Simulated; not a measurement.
**Two runs on TiO2**

System: TiO2 (P1, 9 atoms in the cell).
Method of run 1: DFT r2SCAN, scalar-relativistic, plane waves, PAW, no spin polarisation.

The structure derives from an entry of the Crystallography Open Database. Text and figures count atoms from 1; the logs count them from 0 in places.

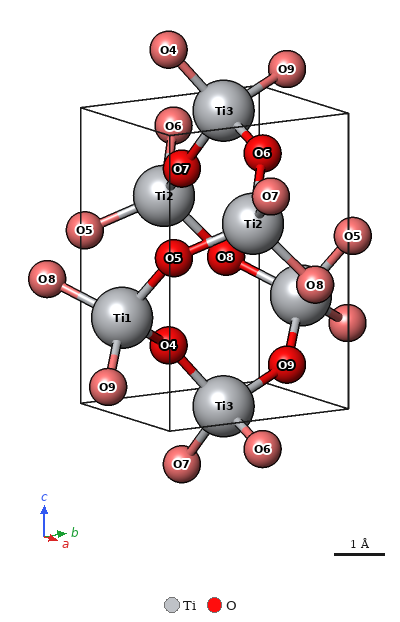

Fig. 1: The structure as given in the input (ball-and-stick view of the cell of the calculation, seen slightly off an axis; neighbours outside the cell are drawn fainter; atoms are numbered from 1 in the order of the input). An atom can appear more than once, as a periodic image. Near neighbours in the periodic cell (some may lie outside the picture): Ti has 4 O at 1.74 to 1.90 Å; O has 2 Ti at 1.74 to 1.90 Å.

### Input, run 1
```yaml
crystal:
  lattice:
    - [5.5619881362, 0.0, 0.0]
    - [-2.7809940681, 4.8168230215, 0.0]
    - [0.0, 0.0, 6.0602254533]
  atoms:
    - { symbol: Ti, position: [0.4661652404, 0.0, 0.3333333333] }
    - { symbol: Ti, position: [0.0, 0.4661652404, 0.6666666667] }
    - { symbol: Ti, position: [0.5338347596, 0.5338347596, 0.0] }
    - { symbol: O, position: [0.4135691121, 0.2864176277, 0.2136009961] }
    - { symbol: O, position: [0.722889082, 0.161884598, 0.5469343295] }
    - { symbol: O, position: [0.8474221117, 0.5957375976, 0.8802676628] }
    - { symbol: O, position: [0.2663644552, 0.4336222846, 0.7863990039] }
    - { symbol: O, position: [0.1418314255, 0.7429422545, 0.4530656705] }
    - { symbol: O, position: [0.5756844251, 0.8674752842, 0.1197323372] }
basis:
  ecutwfc: 500
kpoints:
  mp_grid: { grid: [6, 6, 4] }
hamiltonian:
  xc: r2scan
scf:
  occupations: { method: gaussian, width: 0.05 }
output:
  forces: true
  stress: true
  eigenvalues: true
```

Launched with:
```bash
dft run input.yaml --threads 2 --pin off --max-ram 5120MiB --backend cpu --events-out ev --progress --plain --runs-dir out
```

Hardware: 2 threads of Arm Neoverse N1, 24 GiB of memory available, shared host.

### Output, shortened to warnings, some set-up lines, iterations and results (run 1)
```
Basis set: ecut = 500 eV, 4109 PW (Γ), exchange–correlation on 180×180×180 points (64 copies of the dense FFT grid, shifted against one another)
Symmetry: 1 space group operations
k-points: 76 of 144 (time reversal used)
Initial density: superposition of atomic densities (neutral atoms: chi_scale 0, normalization atom), corrected by the library's trained network
[...]
SCF iter   1: F=—  HF=-10937.467384 eV  |F-HF|=—  |Δ(HF+E_count)|=         —  Δρ=1.95e-2  dr2=7.13e-1  dr2_τ=6.02e-1  ethr=1.77e-3  ⟨swp⟩=5.1  Hψ=13243  notcnv=0
SCF iter   2: F=—  HF=-10937.491545 eV  |F-HF|=—  |Δ(HF+E_count)|=   2.42e-2  Δρ=1.19e-2  dr2=1.47e-1  dr2_τ=5.07e-2  ethr=9.90e-4  ⟨swp⟩=3.6  Hψ=7180  notcnv=0  defer=220
SCF iter   3: F=—  HF=-10937.467565 eV  |F-HF|=—  |Δ(HF+E_count)|=   2.40e-2  Δρ=3.10e-3  dr2=8.37e-3  dr2_τ=8.37e-4  ethr=2.04e-4  ⟨swp⟩=2.1  Hψ=5042  notcnv=0  defer=144
SCF iter   4: F=—  HF=-10937.468003 eV  |F-HF|=—  |Δ(HF+E_count)|=   4.38e-4  Δρ=7.78e-4  dr2=7.01e-4  dr2_τ=1.23e-4  ethr=1.16e-5  ⟨swp⟩=2.0  Hψ=5027  notcnv=0  defer=144
SCF iter   5: F=—  HF=-10937.468107 eV  |F-HF|=—  |Δ(HF+E_count)|=   1.04e-4  Δρ=3.52e-4  dr2=1.86e-4  dr2_τ=2.68e-5  ethr=9.73e-7  ⟨swp⟩=2.0  Hψ=4756  notcnv=0  defer=144
SCF iter   6: F=—  HF=-10937.468096 eV  |F-HF|=—  |Δ(HF+E_count)|=   1.09e-5  Δρ=1.04e-4  dr2=2.33e-5  dr2_τ=1.56e-6  ethr=2.58e-7  ⟨swp⟩=2.0  Hψ=4731  notcnv=0  defer=144
SCF iter   7: F=—  HF=-10937.468161 eV  |F-HF|=—  |Δ(HF+E_count)|=   6.45e-5  Δρ=4.81e-5  dr2=4.66e-6  dr2_τ=3.76e-7  ethr=3.24e-8  ⟨swp⟩=2.0  Hψ=4713  notcnv=0  defer=144
SCF iter   8: F=—  HF=-10937.468161 eV  |F-HF|=—  |Δ(HF+E_count)|=   7.54e-7  Δρ=2.56e-5  dr2=1.31e-6  dr2_τ=9.19e-8  ethr=6.47e-9  ⟨swp⟩=2.0  Hψ=4568  notcnv=0  defer=144
SCF iter   9: F=—  HF=-10937.468162 eV  |F-HF|=—  |Δ(HF+E_count)|=   4.04e-7  Δρ=5.99e-6  dr2=1.08e-7  dr2_τ=6.69e-9  ethr=1.82e-9  ⟨swp⟩=2.0  Hψ=4567  notcnv=0  defer=144
SCF iter  10: F=-10937.468162 eV  HF=-10937.468162 eV  |F-HF|=1.45e-8  |Δ(HF+E_count)|=   7.15e-8  Δρ=4.60e-6  dr2=4.16e-8  dr2_τ=4.33e-9  ethr=1.39e-10  ⟨swp⟩=8.9  Hψ=12264  …
SCF 1 converged in 10 iterations: F = -10937.468162 eV  dr2 = 4.16e-8
SCF converged after 10 iterations
Free energy (F): -10937.468162 eV
Harris-Foulkes:  -10937.468162 eV  (|F-HF|=1.45e-8)
Internal energy: -10937.468162 eV  (E = F + TS)
E sigma→0 (E₀):  -10937.468162 eV
Fermi energy:    3.158646 eV
--- Per-component energies (eV) ---
  E_band       = -1112.273231
  E_kinetic    = 1875.221436
  E_local      = -7678.263490  (includes V_loc(G=0)·N_el)
  E_nonlocal   = 292.569401
  E_hartree    = 3058.332812
  E_xc         = -719.218217
  E_vxc        = -1036.654920  (∫ρ·V_xc dr)
  E_paw        = -4124.922092  (= ΣΔE_a)
  E_vpaw       = -753.295537  (= ΣTr[D̂ρ^β])
  E_aug_tail   = 0.006364  (compensation charges beyond the density's cutoff)
  E_vtau       = 71.475212  (kinetic-family band-sum trace: ∫τ·v_τ [+ j·A + Jᵃ·Aᵃ] dr)
  E_ewald      = -3640.242359
  E_core_change = -0.952017  (= ΣΔE_core)
  E_smearing   = -0.000000  (= −TS)
  E_closure    = 0.000000  (closes the sum)
  Σ components = -10937.468162   (vs F -10937.468162, Δ=0.00e0)
--- Forces (eV/Å), atoms counted from 1 ---
  atom   1  Ti    -1.72002360     1.03831382    -0.02975081
  atom   2  Ti    -1.71313835     1.82369969    -0.34826738
  atom   3  Ti    -1.12092154     1.22350927     0.38940400
  atom   4  O      0.66342994    -1.01893048     0.56645373
  atom   5  O      0.33968478    -0.50768550     0.16363049
  atom   6  O      1.18760887    -0.37423475    -0.67891521
  atom   7  O      1.15462711    -0.40552671     0.34831139
  atom   8  O      0.26632271    -0.72140115     0.47284848
  atom   9  O      0.94236821    -1.05775393    -0.88371067
  max |Σ_I F_I| component: 4.19e-5 eV/Å
--- Stress (GPa, compression-positive) ---
        2.529535       1.478231       0.847593
        1.478227      -0.855628       0.981432
        0.847594       0.981434       1.004005
  P = ⅓ Tr σ = 0.8926 GPa (8.926 kbar)
```

For run 2 the input was changed thus:
```diff
-    - { symbol: O, position: [0.4135691121, 0.2864176277, 0.2136009961] }
-    - { symbol: O, position: [0.722889082, 0.161884598, 0.5469343295] }
-    - { symbol: O, position: [0.8474221117, 0.5957375976, 0.8802676628] }
-    - { symbol: O, position: [0.2663644552, 0.4336222846, 0.7863990039] }
-    - { symbol: O, position: [0.1418314255, 0.7429422545, 0.4530656705] }
-    - { symbol: O, position: [0.5756844251, 0.8674752842, 0.1197323372] }
+    - { symbol: O, position: [0.422972267, 0.2607277308, 0.2136009961] }
+    - { symbol: O, position: [0.7322922369, 0.1361947011, 0.5469343295] }
+    - { symbol: O, position: [0.8568252666, 0.5700477007, 0.8802676628] }
+    - { symbol: O, position: [0.2757676101, 0.4079323877, 0.7863990039] }
+    - { symbol: O, position: [0.1512345804, 0.7172523576, 0.4530656705] }
+    - { symbol: O, position: [0.58508758, 0.8417853873, 0.1197323372] }
```

What does this change do to the results?

With the same functional and potentials, run 2 lies 13.8 meV per atom lower. The pressure goes from 0.89 to 0.54 GPa. The largest force goes from 2.526 to 1.842 eV/Å. The SCF takes 9 iterations against 10.

### Output, shortened to warnings, some set-up lines, iterations and results (run 2)
```
Basis set: ecut = 500 eV, 4109 PW (Γ), exchange–correlation on 180×180×180 points (64 copies of the dense FFT grid, shifted against one another)
Symmetry: 1 space group operations
k-points: 76 of 144 (time reversal used)
Initial density: superposition of atomic densities (neutral atoms: chi_scale 0, normalization atom), corrected by the library's trained network
[...]
SCF iter   1: F=—  HF=-10937.594137 eV  |F-HF|=—  |Δ(HF+E_count)|=         —  Δρ=1.96e-2  dr2=7.18e-1  dr2_τ=5.96e-1  ethr=1.77e-3  ⟨swp⟩=5.1  Hψ=13371  notcnv=0
SCF iter   2: F=—  HF=-10937.616296 eV  |F-HF|=—  |Δ(HF+E_count)|=   2.22e-2  Δρ=1.20e-2  dr2=1.47e-1  dr2_τ=5.11e-2  ethr=9.98e-4  ⟨swp⟩=3.6  Hψ=7141  notcnv=0  defer=225
SCF iter   3: F=—  HF=-10937.592125 eV  |F-HF|=—  |Δ(HF+E_count)|=   2.42e-2  Δρ=3.09e-3  dr2=8.32e-3  dr2_τ=8.36e-4  ethr=2.05e-4  ⟨swp⟩=2.1  Hψ=5032  notcnv=0  defer=149
SCF iter   4: F=—  HF=-10937.592536 eV  |F-HF|=—  |Δ(HF+E_count)|=   4.11e-4  Δρ=7.61e-4  dr2=6.53e-4  dr2_τ=1.16e-4  ethr=1.16e-5  ⟨swp⟩=2.0  Hψ=5012  notcnv=0  defer=149
SCF iter   5: F=—  HF=-10937.592641 eV  |F-HF|=—  |Δ(HF+E_count)|=   1.05e-4  Δρ=3.25e-4  dr2=1.54e-4  dr2_τ=2.25e-5  ethr=9.06e-7  ⟨swp⟩=2.0  Hψ=4715  notcnv=0  defer=149
SCF iter   6: F=—  HF=-10937.592636 eV  |F-HF|=—  |Δ(HF+E_count)|=   4.84e-6  Δρ=1.00e-4  dr2=2.12e-5  dr2_τ=1.49e-6  ethr=2.14e-7  ⟨swp⟩=2.0  Hψ=4708  notcnv=0  defer=149
SCF iter   7: F=—  HF=-10937.592698 eV  |F-HF|=—  |Δ(HF+E_count)|=   6.16e-5  Δρ=3.20e-5  dr2=2.12e-6  dr2_τ=1.17e-7  ethr=2.94e-8  ⟨swp⟩=2.0  Hψ=4712  notcnv=0  defer=149
SCF iter   8: F=—  HF=-10937.592699 eV  |F-HF|=—  |Δ(HF+E_count)|=   1.42e-6  Δρ=3.05e-5  dr2=1.85e-6  dr2_τ=1.45e-7  ethr=2.94e-9  ⟨swp⟩=2.0  Hψ=4663  notcnv=0  defer=149
SCF iter   9: F=-10937.592699 eV  HF=-10937.592699 eV  |F-HF|=5.03e-8  |Δ(HF+E_count)|=   1.36e-7  Δρ=5.34e-6  dr2=7.71e-8  dr2_τ=4.94e-9  ethr=1.39e-10  ⟨swp⟩=8.2  Hψ=14525  …
SCF 1 converged in 9 iterations: F = -10937.592699 eV  dr2 = 7.71e-8
SCF converged after 9 iterations
Free energy (F): -10937.592699 eV
Harris-Foulkes:  -10937.592699 eV  (|F-HF|=5.03e-8)
Internal energy: -10937.592699 eV  (E = F + TS)
E sigma→0 (E₀):  -10937.592699 eV
Fermi energy:    3.152784 eV
--- Per-component energies (eV) ---
  E_band       = -1112.778732
  E_kinetic    = 1874.745677
  E_local      = -7675.871851  (includes V_loc(G=0)·N_el)
  E_nonlocal   = 292.401009
  E_hartree    = 3057.065831
  E_xc         = -719.176996
  E_vxc        = -1036.571883  (∫ρ·V_xc dr)
  E_paw        = -4124.772759  (= ΣΔE_a)
  E_vpaw       = -753.083309  (= ΣTr[D̂ρ^β])
  E_aug_tail   = 0.006323  (compensation charges beyond the density's cutoff)
  E_vtau       = 71.456475  (kinetic-family band-sum trace: ∫τ·v_τ [+ j·A + Jᵃ·Aᵃ] dr)
  E_ewald      = -3641.037916
  E_core_change = -0.952017  (= ΣΔE_core)
  E_smearing   = -0.000000  (= −TS)
  E_closure    = 0.000000  (closes the sum)
  Σ components = -10937.592699   (vs F -10937.592699, Δ=0.00e0)
--- Forces (eV/Å), atoms counted from 1 ---
  atom   1  Ti     1.38953806    -1.04125484     0.53785684
  atom   2  Ti     1.15240641    -1.43645439     0.00564166
  atom   3  Ti     0.83935971    -1.16504661    -0.54833674
  atom   4  O     -0.72096342     0.97447176    -0.49209632
  atom   5  O     -0.31980837     0.35728091    -0.15224263
  atom   6  O     -0.88791639     0.37976995     0.66386168
  atom   7  O     -0.60982004     0.31051828    -0.12482092
  atom   8  O     -0.16989425     0.60893919    -0.47196350
  atom   9  O     -0.67282974     1.01172239     0.58210213
  max |Σ_I F_I| component: 7.20e-5 eV/Å
--- Stress (GPa, compression-positive) ---
       -0.743227      -1.378742      -0.821455
       -1.378742       1.768355      -0.745291
       -0.821450      -0.745290       0.591020
  P = ⅓ Tr σ = 0.5387 GPa (5.387 kbar)
```

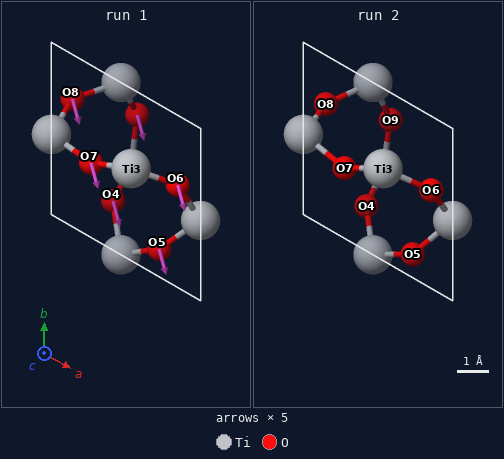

Fig. 2: The two input geometries at one scale (ball-and-stick view of the cell of the calculation, along the c axis). The pink arrows on the first give the shifts of the atoms relative to the cell, magnified 5 times. The largest moves, 0.18 Å, are those of O atoms. Ti stays in place. The lattice vectors keep their values. Among the contacts that change: O–Ti 1.902 → 1.742 Å, O–Ti 1.738 → 1.866 Å, O–Ti 1.878 → 1.762 Å, O–Ti 1.757 → 1.853 Å.

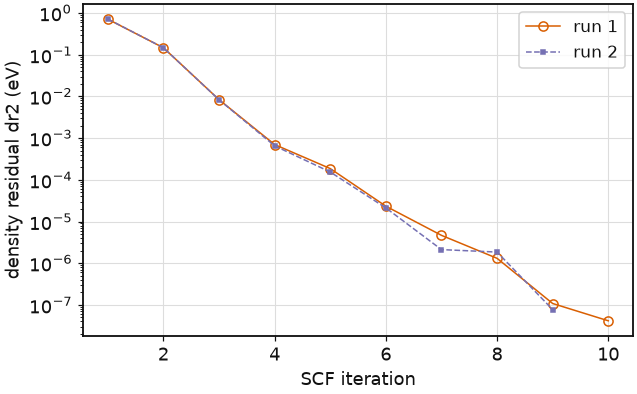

Fig. 3: Convergence of the two runs: density residual dr2 against the SCF iteration. Run 1 takes 10 iterations in all, and run 2 takes 9.

### The two runs side by side

| quantity | run 1 | run 2 |
| --- | --- | --- |
| outcome | converged | converged |
| free energy per atom (eV) | −1215.2742 | −1215.2881 |
| gap on the mesh (eV) | 4.10 | 4.08 |
| pressure (GPa) | 0.89 | 0.54 |
| largest force (eV/Å) | 2.526 | 1.842 |
| SCF iterations | 10 | 9 |
| irreducible k-points | 76 | 76 |
| plane waves at Γ | 4109 | 4109 |
| wall time (shared host) | 94 s | 93 s |
